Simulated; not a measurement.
```
Ni Se Pb
1.0
     5.57301    0.00000    0.00000
    -2.78650    4.82637    0.00000
     0.00000    0.00000   14.17488
Ni Se Pb
9 6 6
Direct
  0.83333 0.66667 0.16667
  0.50000 0.00000 0.50000
  0.16667 0.33333 0.83333
  0.33333 0.16667 0.16667
  0.00000 0.50000 0.50000
  0.66667 0.83333 0.83333
  0.83333 0.16667 0.16667
  0.50000 0.50000 0.50000
  0.16667 0.83333 0.83333
  0.00000 0.00000 0.28090
  0.66667 0.33333 0.61423
  0.33333 0.66667 0.94757
  0.66667 0.33333 0.05243
  0.33333 0.66667 0.38577
  0.00000 0.00000 0.71910
  0.33333 0.66667 0.16667
  0.00000 0.00000 0.50000
  0.66667 0.33333 0.83333
  0.00000 0.00000 0.00000
  0.66667 0.33333 0.33333
  0.33333 0.66667 0.66667
```

Space group R-3m; not relaxed (largest force 0.4 eV/Å); computed without spin polarisation.

Computed with DFT, PAW plane waves, HSE06.

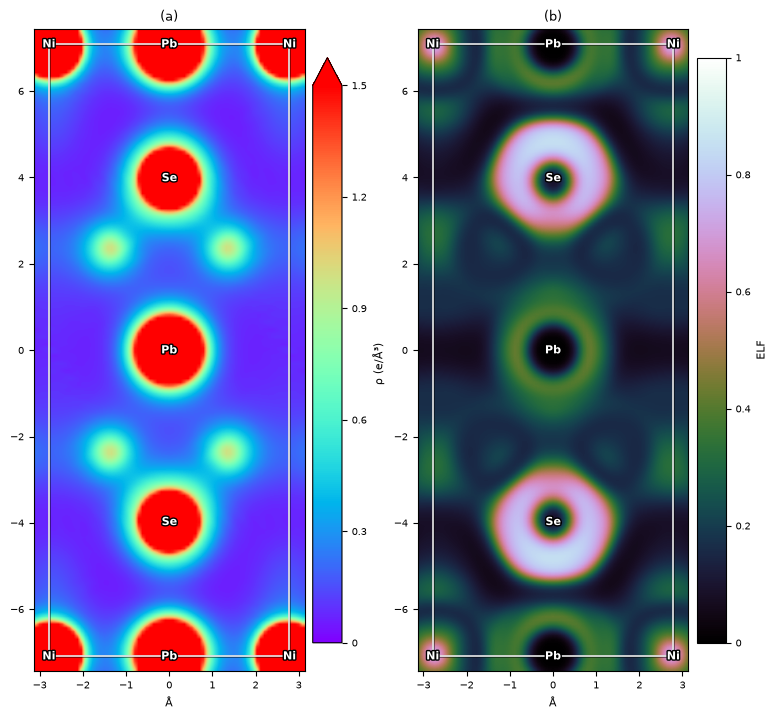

Ni₃Pb₂Se₂. (a) valence electron density; (b) electron localisation function on the (100) plane of the conventional cell.

> What does the map show?

- Atoms in the plane: Ni, Se and Pb.
- Atoms just off the plane (Ni, 0.8 Å away) can leave unmarked features too.
- Pb–Se (3.11 Å): the density is about 0.18 e/Å³ at the midpoint; the ELF is about 0.20 at the midpoint.
- Between the atoms the lowest density in this plane is 0.06 e/Å³.
- The features right at Ni lie inside the PAW spheres, where the map follows smoothed inner orbitals and isn't to be read closely.

> How much charge does the calculation move between the atoms?

Electrons move from Pb towards Se. Bader charges: Ni +0.04, Se −0.65 and Pb +0.47 to +0.70 e.

> Does the calculation give a band gap?

It has no gap at the Fermi level in this calculation; for some compounds with open d or f shells that is a failure of the functional, or of the magnetic order tried, and not a property.

Time and hardware: the run behind this (7 atoms in its input) took 62 s (wall time) on 2 threads of Arm Neoverse V1, with a peak memory of 0.92 GiB. Launch command: `dft run input.yaml --threads 2 --pin off --max-ram 5120MiB --backend cpu --events-out ev --progress --plain --runs-dir out`. The host was shared, and the program was a development build.
